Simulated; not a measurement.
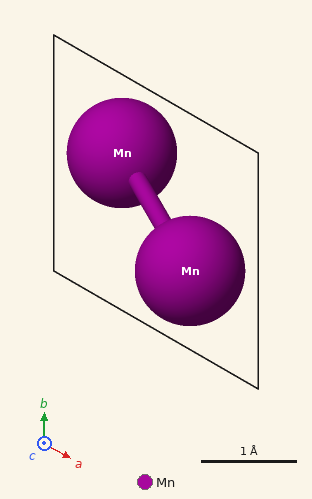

Starting structure of solid Mn (built on the database_194 type) (coarse preliminary run). Style: ball-and-stick. Shown: the cell of the calculation, along the c axis.

Case: structure listed in a database for this formula (P6_3/mmc, No. 194).

The calculation used DFT r2SCAN, scalar-relativistic, plane waves, PAW.

Input file:
```yaml
crystal:
  lattice:
    - [2.4836457705, 0.0, 0.0]
    - [-1.2418228852, 2.1509003313, 0.0]
    - [0.0, 0.0, 4.026195]
  atoms:
    - { symbol: Mn, position: [0.66666667, 0.33333333, 0.75], spin: 0.2 }
    - { symbol: Mn, position: [0.33333333, 0.66666667, 0.25], spin: 0.2 }
basis:
  ecutwfc: 500
kpoints:
  mp_grid: { grid: [9, 9, 4] }
hamiltonian:
  xc: r2scan
scf:
  occupations: { method: gaussian, width: 0.1 }
  lower_state_search: "off"
output:
  forces: true
  stress: true
  eigenvalues: true
  populations: true
magnetization:
  spin_polarized: true
relax:
  adjacent_minimum: "off"
  f_tol: 0.04
  max_steps: 70
  cell: { stress_tol: 0.4 }
```

> What does the optimiser find from here?

The atoms keep their places relative to the cell (all moves are under 0.005 Å). Cell: a = b 2.484 → 2.455 Å (−1.2 %), c 4.026 → 3.992 Å (−0.8 %). Volume −3.1 %. Near-neighbour distances that change, for instance: Mn1–Mn1 2.484 → 2.455 Å, Mn1–Mn2 2.472 → 2.448 Å. The space group stays P6_3/mmc (No. 194). Over 2 accepted moves (3 points after the start) the energy falls by 9.5 meV per atom. All forces vanish by symmetry, so only the cell relaxes. Pressure: −8.92 GPa at the start and 0.17 GPa at the end. The SCF was repeated once at an unchanged geometry on a basis and grid sized afresh for the cell, which shifted the energy by 0.1 meV per atom at most.

History of the run:

```
step  E − E(0), meV/atom  pressure, GPa  volume, Å³/atom                      note
   0                0.00          -8.92           10.754                          
   1               -8.67          -2.91           10.526                          
   2               -9.65           0.18           10.418                          
   3               -9.54           0.17           10.418  same geometry, new basis
```

The end point in the same view:

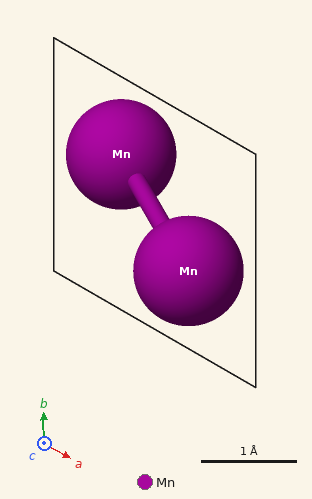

Limits of the set-up: the k-point mesh may be coarse for a cell with partly filled bands.

The r2SCAN cell relaxation behind this (2 atoms in its input) needed 30 s of wall time on one thread (processor not recorded). The program was a development build.
